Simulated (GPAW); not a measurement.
System: ZnCdSe₂, space group P-4m2, 4 atoms in the cell.

```cif
data_structure
_symmetry_space_group_name_H-M 'P-4m2'
_symmetry_Int_Tables_number 115
_cell_length_a 4.1505
_cell_length_b 4.1505
_cell_length_c 5.9620
_cell_angle_alpha 90.000
_cell_angle_beta 90.000
_cell_angle_gamma 90.000
_cell_volume 102.70
loop_
_atom_site_label
_atom_site_type_symbol
_atom_site_symmetry_multiplicity
_atom_site_Wyckoff_symbol
_atom_site_fract_x
_atom_site_fract_y
_atom_site_fract_z
_atom_site_occupancy
Cd1 Cd 1 a 0.00000 0.00000 0.00000 1
Se1 Se 2 g 0.50000 0.00000 0.27392 1
Zn1 Zn 1 c 0.50000 0.50000 0.50000 1
```

GPAW; PBE, GPAW PAW data sets (gpaw-data 1.2.1), spin-orbit coupling, no magnetisation, 5×5×4 k mesh, 600 eV cutoff, Fermi-Dirac smearing of 0.05 eV.

What does the calculation give for the electronic structure? The path is Γ–X–M–Γ–Z–R–A–Z|X–R|M–A.

The material is gapped. The gap along this path is 0.66 eV and direct: both edges lie at Γ. The top valence band spans 2.5 eV and the lowest conduction band 4.1 eV. The direct gaps are 0.66 eV at Γ, 7.26 eV at A and 4.06 eV at Z.

Spin-orbit coupling was added after a scalar SCF, so levels and gaps hold it while energy, forces, pressure and moments don't. This program's spin-orbit splittings come out too wide for heavy elements. LDA, GGA and most meta-GGA functionals understate gaps. The cell comes from a database of computed structures, and whether it is the stable form of this composition wasn't checked.

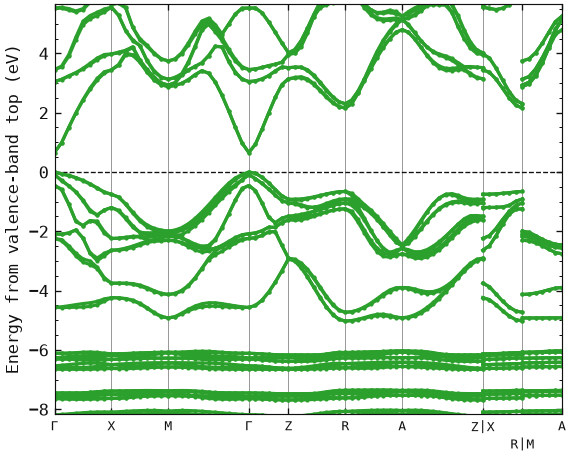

Band structure. Energies are counted from the top of the valence band.

Cost: the PBE band structure behind this (4 atoms in its input) took 3.3 min of wall time on one thread of Arm Neoverse V1. The host was shared, so the time is rough.
